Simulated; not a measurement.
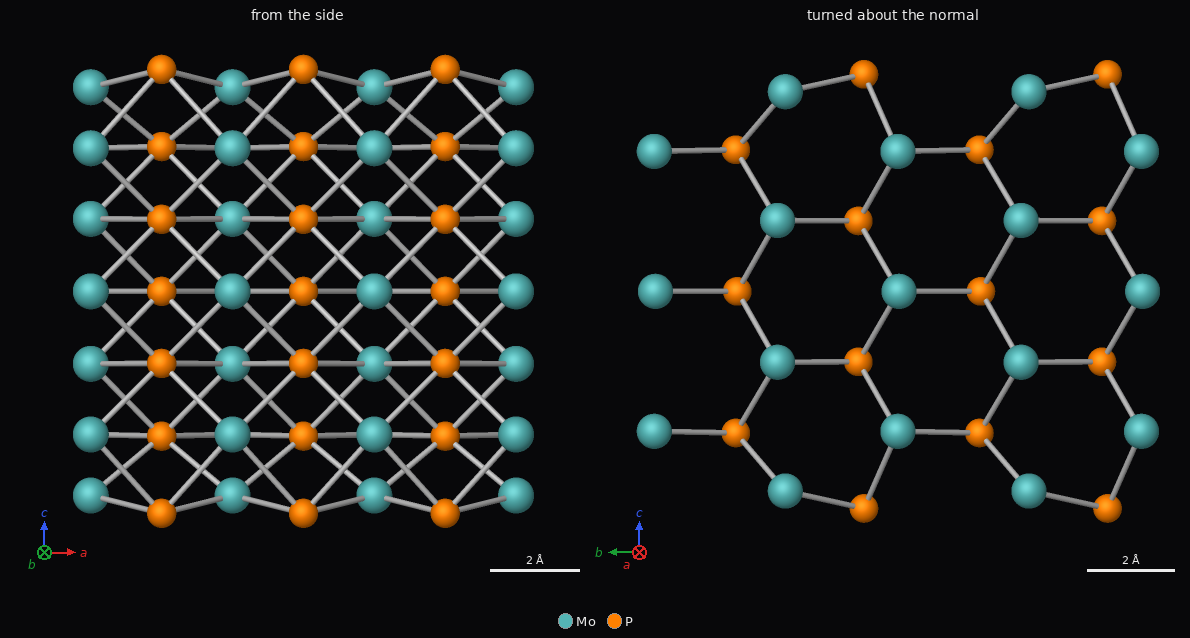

A ball-and-stick picture of a periodic slab, seen from the side and turned about the normal. The surface normal points up in side views; the vacuum is left out. 3×2 cells are drawn in the plane, with atoms at the edges repeated.

The cell holds 7 Mo, 7 P. The slab was cut from bulk MoP (P-6m2).

Give the thickness from the bottom atom to the top atom.

About 10 Å from the lowest to the highest atom.

Name the surface by its Miller indices.

(1 1 0).

Method used: DFT PBE, scalar-relativistic, plane waves, PAW. It ran with E_cut = 420 eV, the zone sampled with 11×6×1 points, Gaussian smearing of 0.1 eV, no spin polarisation.

Give the work function of each face.

4.58 eV on both faces.

The cell started as a structure based on an entry of the Crystallography Open Database, from which, or from its relaxed cell, a slab was cut. The atoms were relaxed in a fixed cell with DFT PBE, scalar-relativistic, plane waves, PAW.

The PBE relaxation behind this (14 atoms in its input) took 23 min of wall time on one thread of Intel Xeon at 2.5 GHz (Skylake/Cascade Lake), with a peak memory of 1 GiB. The host was shared, so the time is rough. The program was a development build.
